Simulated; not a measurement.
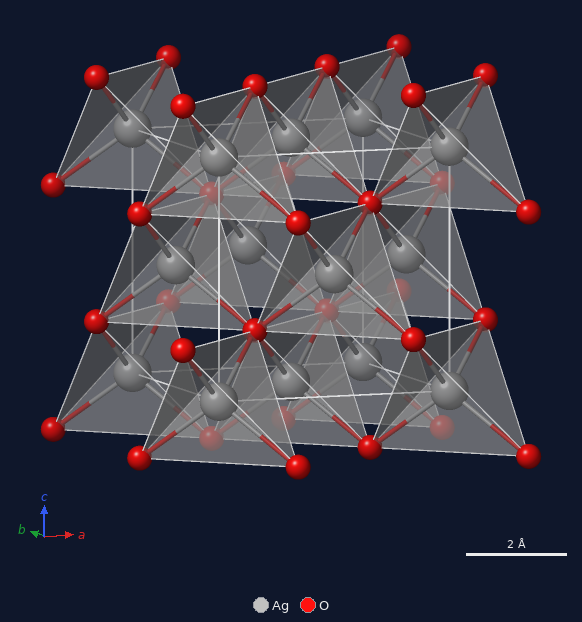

Fig. 1: The input geometry (polyhedral view of the cell 4 times as large as that of the calculation, set on its symmetry axes, seen slightly off an axis; polyhedra are completed across the faces of the cell). An atom can appear more than once, as a periodic image.

**Run report: AgO, geometry relaxation**

AgO (F-43m, 2 atoms in the cell), computed with DFT PBEsol, scalar-relativistic, plane waves, PAW, no spin polarisation.

The structure derives from an entry of the Crystallography Open Database.

What the program printed
```
Engine: dft, aarch64-unknown-linux-gnu
Pseudopotentials: kind: paw
Pseudopotential: Ag, paw, valence charge 19, recommended cutoff 420 eV (normal), Ag.paw
Pseudopotential: O, paw, valence charge 6, recommended cutoff 420 eV (normal), O.paw
Functional definition: PBEsol
  exchange = pbesol_x
  correlation = pbesol_c
Crystal: 2 atoms, lattice volume = 30.289 Å³
Basis set: ecut = 420 eV, 609 PW (Γ), exchange–correlation on 48×48×48 points (8 copies of the dense FFT grid, shifted against one another)
Bands: 17, of which v1, the nominal top of the filled ones, is band 13 counted from 1 (12 counted from 0)
Symmetry: 24 space group operations
Space group: F-43m (ITA 216), of the structure as read, at distance tolerance 3.1e-5 Å
k-points: 104 of 2744 (time reversal used)
Non-local potential: Ag, projectors of the file, l = 0: 3, l = 1: 2, l = 2: 2, l = 3: 1
Non-local potential: O, projectors of the file, l = 0: 2, l = 1: 2, l = 2: 1
PAW form: soft (Blöchl's): semilocal exchange-correlation on the pseudo side does not see the compensation charge
PAW frozen core: Ag, regenerated for the run's functional, and the local potential with it (the file was generated under x = pbe(κ = 0.804, μ = 0.2195149727645171), c = pbe(β = 0.06672455060314922))
PAW frozen core: O, regenerated for the run's functional, and the local potential with it (the file was generated under x = pbe(κ = 0.804, μ = 0.2195149727645171), c = pbe(β = 0.06672455060314922))
PAW one-centre angular grid: Ag, 590 points (default); XC on 64 Gauss nodes
PAW one-centre angular grid: O, 110 points (default); XC on 64 Gauss nodes
Initial density: superposition of atomic densities (neutral atoms: chi_scale 0, normalization atom), corrected by the library's trained network
Initial wavefunctions: pseudopotential atomic-orbital guess
Functional: x = pbesol(κ = 0.804, μ = 0.12345679012345678), c = pbesol(β = 0.046)
SCF iter   1: F=—  HF=-8080.092820 eV  |F-HF|=—  |Δ(HF+E_count)|=         —  Δρ=1.55e-2  dr2=6.30e-2  ethr=1.77e-3  ⟨swp⟩=5.1  Hψ=7722  notcnv=0
preconditioner: auto → LDOS  [metal: Δε(μ)=0.014 eV  Ē_g=13.293 eV  σ=0.100 eV  W_gap=0.08  n_scr=14 (ndim 8)  ℏωp=27.8 eV  f_vac=0.103  D(μ)=2.37/eV (n_scr^D=26)  β→1.0]
SCF iter   2: F=—  HF=-8080.082470 eV  |F-HF|=—  |Δ(HF+E_count)|=   1.04e-2  Δρ=9.54e-3  dr2=1.91e-2  ethr=2.52e-4  ⟨swp⟩=2.1  Hψ=3868  notcnv=0  defer=22
SCF iter   3: F=—  HF=-8080.078657 eV  |F-HF|=—  |Δ(HF+E_count)|=   3.81e-3  Δρ=3.57e-3  dr2=4.43e-3  ethr=7.63e-5  ⟨swp⟩=2.5  Hψ=3032  notcnv=0  defer=22
SCF iter   4: F=—  HF=-8080.078030 eV  |F-HF|=—  |Δ(HF+E_count)|=   6.27e-4  Δρ=1.91e-3  dr2=1.25e-3  ethr=1.77e-5  ⟨swp⟩=1.0  Hψ=1746  notcnv=0  defer=22
SCF iter   5: F=—  HF=-8080.077780 eV  |F-HF|=—  |Δ(HF+E_count)|=   2.50e-4  Δρ=2.42e-4  dr2=2.59e-5  ethr=5.00e-6  ⟨swp⟩=2.0  Hψ=2212  notcnv=0  defer=22
SCF iter   6: F=—  HF=-8080.077800 eV  |F-HF|=—  |Δ(HF+E_count)|=   1.97e-5  Δρ=3.99e-5  dr2=3.85e-7  ethr=1.04e-7  ⟨swp⟩=2.8  Hψ=2585  notcnv=0  defer=22
SCF iter   7: F=-8080.077800 eV  HF=-8080.077800 eV  |F-HF|=1.21e-9  |Δ(HF+E_count)|=   2.09e-8  Δρ=2.28e-6  dr2=8.06e-10  ethr=4.00e-10  ⟨swp⟩=8.5  Hψ=10911  notcnv=0
SCF 1 converged in 7 iterations: F = -8080.077800 eV  dr2 = 8.06e-10
  greatest PAW one-centre occupation: 1.001 electrons in one spin orbital (limit 2), on the Ag atom at site 0 (counted from 0), in its partial waves of l = 0
relax step   1: F+E_penalty+E_count = -8080.07779956 eV  Δ(F+E_penalty+E_count) = +0.000e0 eV  max|allowed force component| = 9.946e-17 eV/Å  Δτ_max = 0.0000 Å  P = +0.096 GPa  Ω = 30.289 Å³  (7 SCF iters, dr2 threshold 1.00e-7 eV, accepted)
Crystal: 2 atoms, lattice volume = 30.310 Å³
Initial density: handed on by an earlier stage of this run
Initial wavefunctions: those handed on with the density
iter 1 solved again at ethr=3.60e-9 eV; its pass at ethr=3.10e-3 eV (dr2=8.99e-7 eV) is discarded
SCF iter   1: F=—  HF=-8080.077718 eV  |F-HF|=—  |Δ(HF+E_count)|=         —  Δρ=6.23e-5  dr2=1.11e-6  ethr=3.60e-9  ⟨swp⟩=2.0  Hψ=9876  notcnv=0
preconditioner: auto → LDOS  [metal: Δε(μ)=0.009 eV  Ē_g=13.344 eV  σ=0.100 eV  W_gap=0.05  n_scr=14 (ndim 8)  ℏωp=27.8 eV  f_vac=0.080  D(μ)=2.40/eV (n_scr^D=26)  β→1.0]
SCF iter   2: F=—  HF=-8080.077747 eV  |F-HF|=—  |Δ(HF+E_count)|=   2.98e-5  Δρ=3.12e-5  dr2=3.85e-7  ethr=3.60e-9  ⟨swp⟩=1.8  Hψ=2506  notcnv=0
SCF iter   3: F=—  HF=-8080.077747 eV  |F-HF|=—  |Δ(HF+E_count)|=   5.59e-8  Δρ=2.07e-5  dr2=1.19e-7  ethr=1.54e-9  ⟨swp⟩=2.0  Hψ=2498  notcnv=0
SCF iter   4: F=-8080.077747 eV  HF=-8080.077747 eV  |F-HF|=1.12e-8  |Δ(HF+E_count)|=   2.16e-8  Δρ=6.76e-6  dr2=1.25e-8  ethr=9.26e-11  ⟨swp⟩=5.0  Hψ=9965  notcnv=0
SCF 2 converged in 4 iterations: F = -8080.077747 eV  dr2 = 1.25e-8
relax step   2: F+E_penalty+E_count = -8080.07774735 eV  Δ(F+E_penalty+E_count) = +5.220e-5 eV  max|allowed force component| = 1.099e-16 eV/Å  Δτ_max = 0.0000 Å  P = +0.018 GPa  Ω = 30.310 Å³  energy of the carried Pulay correction = -5.965e-5 eV  (4 SCF iters, dr2 threshold 2.31e-8 eV, accepted)
Initial wavefunctions: pseudopotential atomic-orbital guess (no wavefunctions were taken with the density)
iter 1 solved again at ethr=3.20e-8 eV; its pass at ethr=3.10e-3 eV (dr2=8.01e-6 eV) is discarded
SCF iter   1: F=—  HF=-8080.077771 eV  |F-HF|=—  |Δ(HF+E_count)|=         —  Δρ=8.09e-6  dr2=1.30e-8  ethr=3.20e-8  ⟨swp⟩=3.0  Hψ=12676  notcnv=0
SCF iter   2: F=—  HF=-8080.077797 eV  |F-HF|=—  |Δ(HF+E_count)|=   2.60e-5  Δρ=4.67e-6  dr2=4.90e-9  ethr=5.21e-11  ⟨swp⟩=2.0  Hψ=3078  notcnv=0
SCF iter   3: F=—  HF=-8080.077797 eV  |F-HF|=—  |Δ(HF+E_count)|=  4.67e-10  Δρ=2.54e-6  dr2=2.27e-9  ethr=1.96e-11  ⟨swp⟩=2.7  Hψ=3158  notcnv=0
SCF iter   4: F=—  HF=-8080.077797 eV  |F-HF|=—  |Δ(HF+E_count)|=  4.01e-10  Δρ=1.53e-6  dr2=6.54e-10  ethr=9.07e-12  ⟨swp⟩=2.0  Hψ=2288  notcnv=0
SCF iter   5: F=—  HF=-8080.077797 eV  |F-HF|=—  |Δ(HF+E_count)|=  6.00e-11  Δρ=7.97e-7  dr2=1.33e-10  ethr=2.62e-12  ⟨swp⟩=1.0  Hψ=1768  notcnv=0
SCF iter   6: F=—  HF=-8080.077797 eV  |F-HF|=—  |Δ(HF+E_count)|=  1.82e-12  Δρ=4.99e-7  dr2=3.27e-11  ethr=1.00e-12  ⟨swp⟩=2.2  Hψ=2428  notcnv=0
SCF iter   7: F=-8080.077797 eV  HF=-8080.077797 eV  |F-HF|=9.09e-13  |Δ(HF+E_count)|=  4.55e-12  Δρ=1.94e-7  dr2=4.87e-12  ethr=1.00e-12  ⟨swp⟩=4.8  Hψ=6259  notcnv=0
SCF 3 converged in 7 iterations: F = -8080.077797 eV  dr2 = 4.87e-12
relax step   3: F+E_penalty+E_count = -8080.07779676 eV  Δ(F+E_penalty+E_count) = -4.940e-5 eV  max|allowed force component| = 8.905e-17 eV/Å  Δτ_max = 0.0000 Å  P = +0.021 GPa  Ω = 30.310 Å³  stress off target by 2.08e-2 GPa  SCF on the basis re-selected at this cell (its energy is not comparable with the rows above)  (7 SCF iters)
```

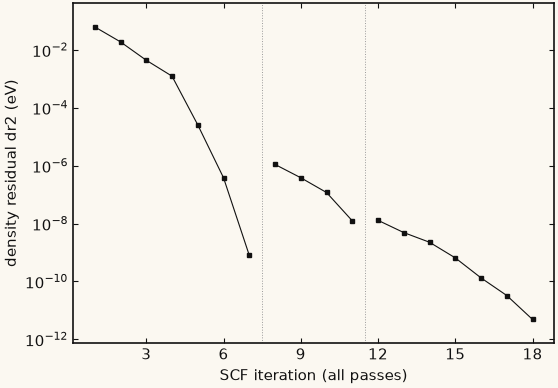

Fig. 2: Convergence of the self-consistent field: density residual dr2 against the SCF iteration. The dotted lines part the SCF passes of the relaxation: geometry steps, rejected trials and re-solves on a re-selected basis. The passes take 7, 4 and 7 iterations.

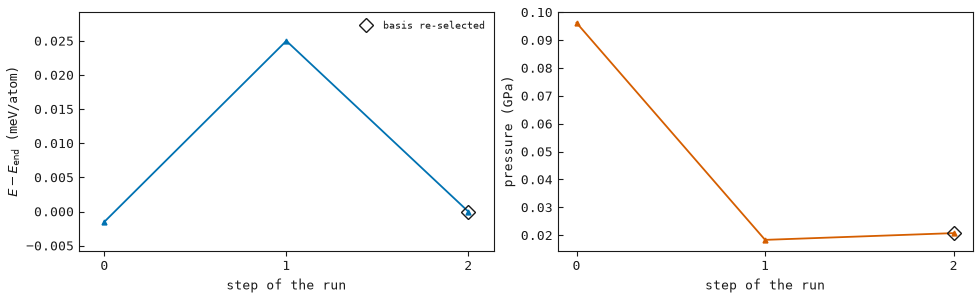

Fig. 3: Progress of the relaxation, step by step (the first geometry is step 0 here and step 1 in the log). The atoms keep their places relative to the cell (all moves are under 0.005 Å). Cell: a = b = c 4.948 → 4.949 Å (0.0 %). Volume +0.1 %. The space group stays F-43m (No. 216). The energy rises by next to nothing (0.0 meV per atom) in 1 geometry step. All forces vanish by symmetry, so only the cell relaxes. The pressure goes from 0.10 to 0.02 GPa. A last SCF at the same geometry on a re-selected plane-wave basis shifts the energy by next to nothing (0.0 meV per atom).

```
basis re-selected at this cell: Δ(F+E_penalty+E_count) = -4.940e-5 eV, ΔP = +0.002 GPa vs the last step (what re-selecting the basis moved, of the pressure what is left beyond the Pulay correction that the steps carried, after the strain that the cell walked since its last selection, with what the two solves' SCF thresholds leave and, on support functions, any second-order correction that the steps lacked; it is no measure of the basis error at this ecutwfc). This SCF's stress stands 2.08e-2 GPa from its target on what of the cell is left free (relax.cell.stress_tol is 5.00e-2 GPa) and its largest allowed force component is 8.90e-17 eV/Å (relax.f_tol is 5.00e-3 eV/Å): within both
SCF converged after 7 iterations
Free energy (F): -8080.077797 eV
Harris-Foulkes:  -8080.077797 eV  (|F-HF|=9.09e-13)
Internal energy: -8080.065778 eV  (E = F + TS)
E sigma→0 (E₀):  -8080.071787 eV
Entropy (-TS):   -0.012019 eV (-6.010 meV/atom)
Fermi energy:    9.584199 eV
--- Per-component energies (eV) ---
  E_band       = -349.791968
  E_kinetic    = 696.417058
  E_local      = -3102.699735  (includes V_loc(G=0)·N_el)
  E_nonlocal   = 132.931163
  E_hartree    = 1346.362606
  E_xc         = -253.694514
  E_vxc        = -324.081868  (∫ρ·V_xc dr)
  E_paw        = -3985.923219  (= ΣΔE_a)
  E_vpaw       = -445.086381  (= ΣTr[D̂ρ^β])
  E_aug_tail   = 0.002588  (compensation charges beyond the density's cutoff)
  E_ewald      = -2913.819752
  E_core_change = 0.358027  (= ΣΔE_core)
  E_smearing   = -0.012019  (= −TS)
  E_closure    = 0.000000  (closes the sum)
  Σ components = -8080.077797   (vs F -8080.077797, Δ=0.00e0)
--- Forces (eV/Å), atoms counted from 1 ---
  atom   1  Ag     0.00000000     0.00000000    -0.00000000
  atom   2  O     -0.00000000     0.00000000     0.00000000
  max |Σ_I F_I| component: 9.95e-17 eV/Å
--- Stress (GPa, compression-positive) ---
        0.020760       0.000000       0.000000
        0.000000       0.020760       0.000000
        0.000000      -0.000000       0.020760
  P = ⅓ Tr σ = 0.0208 GPa (0.208 kbar)
--- Band table (eV; the first three rows and the last of 104) ---
  k-point 0: bands = ["-81.1915", "-44.6955", "-44.6955", "-44.6955", "-8.2254", "4.1247", "4.1247", "4.1247", "6.5972", "6.5972", "9.8622", "10.4032", "10.4032", "10.4032", "23.2404", "23.2404", "23.2404"]
  k-point 1: bands = ["-81.1915", "-44.6963", "-44.6956", "-44.6956", "-8.2097", "4.1105", "4.1475", "4.1475", "6.5906", "6.5906", "9.7729", "10.3733", "10.3733", "10.5484", "22.6569", "23.2805", "23.2805"]
  k-point 2: bands = ["-81.1914", "-44.6986", "-44.6960", "-44.6960", "-8.1658", "4.0897", "4.2097", "4.2097", "6.5781", "6.5781", "9.4686", "10.2838", "10.2838", "11.0023", "21.4118", "23.3679", "23.3679"]
  k-point 103: bands = ["-81.1904", "-44.7087", "-44.7054", "-44.7020", "-7.8223", "4.3078", "5.2134", "5.2980", "6.5626", "7.0800", "7.2842", "7.4897", "8.9487", "16.9524", "18.1734", "19.5199", "20.2069"]
--- Relaxed structure (2 steps of the walk, 2 accepted, 1 SCFs on fresh bases) ---
  F+E_penalty+E_count = -8080.07779676 eV   max|allowed force component| = 8.905e-17 eV/Å   (the final SCF, on the basis selected at the relaxed cell)
  cell:  # Å, volume = 30.3096 Å³
    - [-1.9107645123358462e-34, 2.4746679634891016, 2.4746679634891016]
    - [2.4746679634891016, -1.2356277179771804e-33, 2.4746679634891016]
    - [2.4746679634891016, 2.4746679634891016, -9.935975464146399e-34]
  atoms:
    - { symbol: Ag, position: [-2.4245086423813936e-34, 2.0515073127842562e-34, 2.619118031736422e-34] }
    - { symbol: O, position: [0.75, 0.75, 0.75] }
```

Trajectory as extended XYZ (Å, eV, eV/Å), 3 frames, from step=1 to step=3
```
2
Lattice="0.0000 2.4741 2.4741 2.4741 0.0000 2.4741 2.4741 2.4741 0.0000" Properties=species:S:1:pos:R:3:forces:R:3 step=1 energy=-8080.07780 pressure_GPa=0.10
Ag    0.0000    0.0000    0.0000    0.0000   0.0000   0.0000
O     3.7111    3.7111    3.7111    0.0000   0.0000   0.0000
2
Lattice="0.0000 2.4747 2.4747 2.4747 0.0000 2.4747 2.4747 2.4747 0.0000" Properties=species:S:1:pos:R:3:forces:R:3 step=2 energy=-8080.07775 pressure_GPa=0.02
Ag    0.0000    0.0000    0.0000    0.0000   0.0000   0.0000
O     3.7120    3.7120    3.7120    0.0000   0.0000   0.0000
2
Lattice="0.0000 2.4747 2.4747 2.4747 0.0000 2.4747 2.4747 2.4747 0.0000" Properties=species:S:1:pos:R:3:forces:R:3 step=3 energy=-8080.07780 pressure_GPa=0.02
Ag    0.0000    0.0000    0.0000    0.0000   0.0000   0.0000
O     3.7120    3.7120    3.7120    0.0000   0.0000   0.0000
```

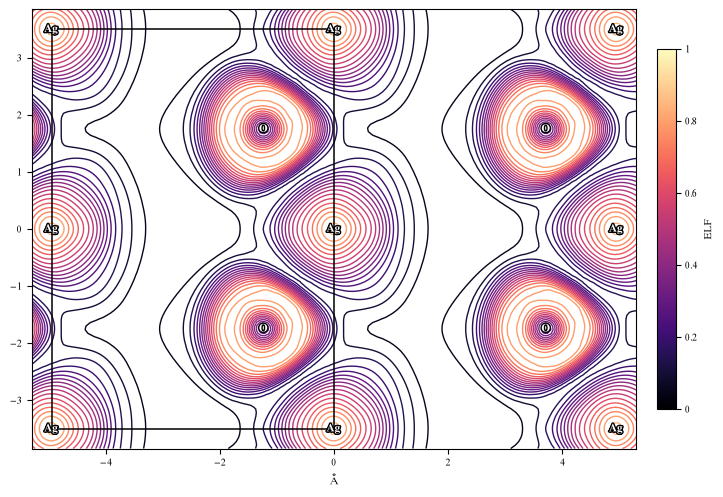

Fig. 4: ELF on the (110) plane of the conventional cell. The section cuts through Ag and O sites. Ag–O (2.14 Å): the ELF peaks at about 0.80 in the valence shell of O, 0.6 Å from its nucleus, and drops to about 0.15 between the two atoms; a polar contact without a shared pair, in a metal. The strong features right at Ag lie inside the PAW spheres (semicore, d or f shells) and say nothing about bonding. In a PAW calculation such maps are meaningful between the atoms, not at the nuclei.

This output came from the following input.

Input
```yaml
crystal:
  lattice:
    - [0.0, 2.4740968958, 2.4740968958]
    - [2.4740968958, 0.0, 2.4740968958]
    - [2.4740968958, 2.4740968958, 0.0]
  atoms:
    - { symbol: Ag, position: [0.0, 0.0, 0.0] }
    - { symbol: O, position: [0.75, 0.75, 0.75] }
basis:
  ecutwfc: 420
kpoints:
  mp_grid: { grid: [14, 14, 14] }
hamiltonian:
  xc: pbesol
scf:
  occupations: { method: gaussian, width: 0.1 }
output:
  forces: true
  stress: true
  eigenvalues: true
  write_density: true
  write_potential: true
  elf: true
  volumetric_format: npy
relax:
  adjacent_minimum: "off"
  f_tol: 0.005
  max_steps: 80
  cell: { stress_tol: 0.05 }
```

Run as:
```bash
dft run input.yaml --threads 1 --pin off --max-ram 2560MiB --backend cpu --events-out ev --progress --plain --runs-dir out
```

Results in brief

```tsv
quantity	value
outcome	converged
space group (tolerance 0.01 Å)	F-43m (216)
electrons treated	25
free energy	−8080.0778 eV
Fermi energy	9.584 eV
gap on the k-point mesh	none (metallic)
pressure	0.02 GPa
final volume	30.31 Å³
largest force (length of the vector) at the end	under 0.001 eV/Å
final cell	a = 3.500 Å, b = 3.500 Å, c = 3.500 Å, α = 60.00°, β = 60.00°, γ = 60.00°
hardware	1 thread of Arm Neoverse V2, 24 GiB of memory available, shared host
wall time	14 s
peak memory	0.35 GiB
```

The cell holds an odd number of electrons but the run has no spin polarisation.
